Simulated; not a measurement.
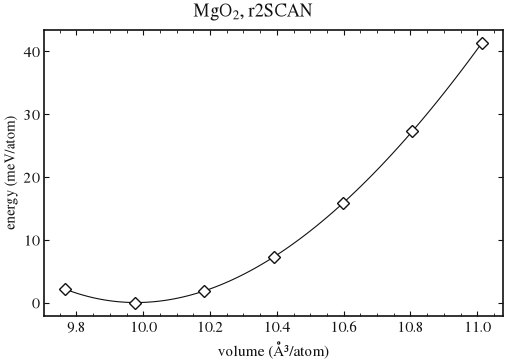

The picture above shows the energy against volume for MgO₂, space group R-3m (No. 166).

Structure:
```xyz
3
Lattice="1.6048 0.9265 3.4940 -1.6048 0.9265 3.4940 0.0000 -1.8530 3.4940" Properties=species:S:1:pos:R:3 pbc="T T T"
Mg    0.0000    0.0000    0.0000
O     0.0000    0.0000    5.9874
O     0.0000    0.0000    4.4945
```

Method: plane-wave DFT, no spin polarisation; energies at scaled volumes of the given cell, shape and fractions fixed, counted from the fit's minimum, third-order Birch-Murnaghan fit. Level: r2SCAN.

| setting | value |
| --- | --- |
| k mesh | 10×10×10 |
| occupations | Fermi–Dirac |
| smearing width | 0.05 eV |
| potentials | built-in PAW |
| wave cutoff | 500 eV |
| density cutoff | 2000 eV |

This calculation gives: equilibrium volume 9.98 Å³/atom and bulk modulus 146 GPa.

Now the level changes from r2SCAN to PBEsol. The second calculation uses wave cutoff 420.0 eV. How do these quantities change?

The equilibrium volume hardly changes (9.98 and 10.01 Å³/atom) and the bulk modulus falls from 146 to 140 GPa (−4.1 %).

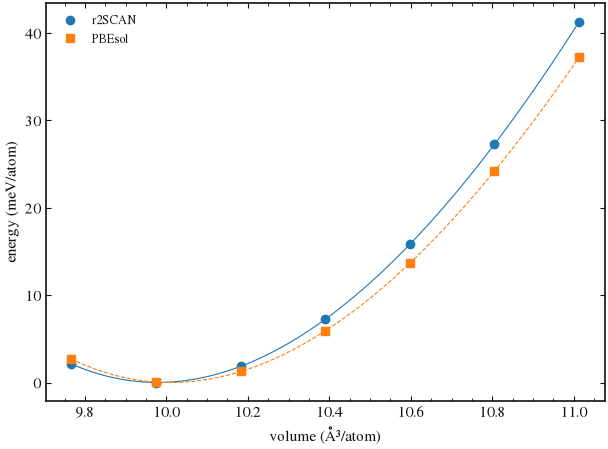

The two results together.

For both, limits of the calculation: the atomic fractions, and in a volume scan the shape, are frozen while scaling, which makes layered, chain and framework solids too stiff.

V0 and the bulk modulus come from third-order Birch–Murnaghan fits.

Wall times with 3 atoms in the input: PBEsol single point (7 runs), 1.8 to 2.6 s each; r2SCAN single point (7 runs), 3.8 to 5.3 s each; PBEsol equation of state, 15 s; r2SCAN equation of state, 33 s. They ran on one thread of Intel Xeon at 2.3 GHz. The times give a sense of scale, and aren't a controlled comparison. The hosts were shared, so the times are rough. The program was a development build.
